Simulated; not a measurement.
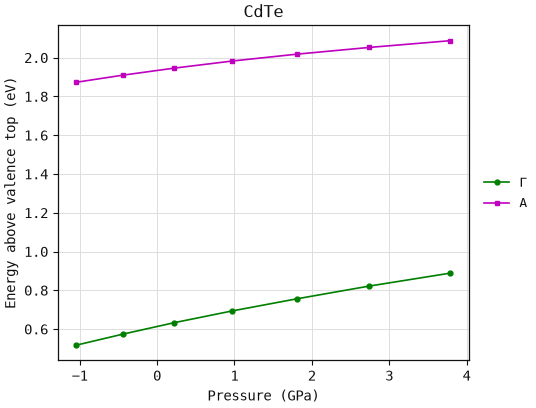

Lowest conduction level at each named k point, counted from the valence-band top at Γ.

System: wurtzite CdTe, space group P6_3mc, 4 atoms in the cell. The cell is scaled at fixed shape and fractional positions. At 35.33 Å³/atom, a = 4.633 Å, c = 7.602 Å (hexagonal axes). Computed with an electronic-structure code: PBE, built-in PAW, no spin polarisation, no spin-orbit coupling, 7×7×4 k mesh, 420 eV cutoff, Fermi-Dirac smearing of 0.05 eV.

Question: How does each level move from −1.0 GPa to 3.8 GPa?

Answer: Γ rises by 0.37 eV and A rises by 0.22 eV.

Question: What are the pressure coefficients?

Answer: Straight lines through the points have slopes of +77 at Γ and +44 at A (meV per GPa).

Question: Which of these conduction levels is lowest, and does that change?

Answer: The lowest is the one at Γ, over the whole range, so among these points the gap stays direct.

The values:
| pressure | Γ (eV) | A (eV) | volume (Å³/atom) |
| --- | --- | --- | --- |
| −1.0 GPa | 0.52 | 1.87 | 37.45 |
| −0.4 GPa | 0.57 | 1.91 | 36.75 |
| 0.2 GPa | 0.63 | 1.95 | 36.04 |
| 1.0 GPa | 0.69 | 1.98 | 35.33 |
| 1.8 GPa | 0.76 | 2.02 | 34.63 |
| 2.7 GPa | 0.82 | 2.05 | 33.92 |
| 3.8 GPa | 0.89 | 2.09 | 33.21 |

Spin-orbit coupling is left out, which matters for Te. LDA, GGA and most meta-GGA functionals understate gaps. The usual form of CdTe is zincblende.

Wall-clock times with 4 atoms in the input: PBE single point (6 runs), 6.5 to 9.6 s each on 2 threads of Arm Neoverse V1; PBE band structure, 30 s on 2 threads of Intel Xeon at 2.7 GHz. The times give a sense of scale, and aren't a controlled comparison. The hosts were shared with other jobs. The program was a development build.
